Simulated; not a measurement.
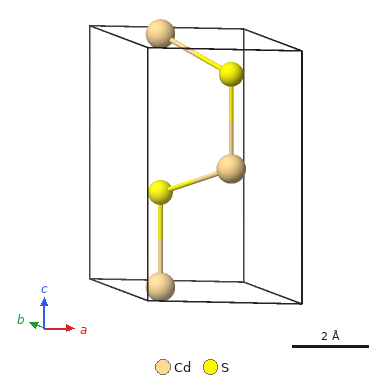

Ball-and-stick representation of a periodic structure, projected slightly off an axis. The lines enclose the conventional unit cell; boundary atoms appear with their images.

Connected in the drawing: Cd–S up to 3.18 Å (cut-off distances).

> Formula?

CdS. The cell holds 2 Cd, 2 S, counting shared atoms by their share.

> What are the crystal system and the lattice centring?

Primitive hexagonal.

> Which of the 230 space groups is it?

P6_3mc (No. 186), with Cd on 2b and S on 2b.

> How do the bonded atoms link up through the crystal?

The bonds build a three-dimensional framework.

The model was built from a structure as deposited in the Crystallography Open Database. The cell was then strained or its atoms displaced on purpose. The program was used for an electronic-structure calculation on it.

The HSE06 single point behind this (4 atoms in its input) took 3.1 min on 4 threads of Intel Xeon at 2.5 GHz (Skylake/Cascade Lake), with a peak memory of 2.5 GiB. The host was shared, so the time is rough. The program was a development build.
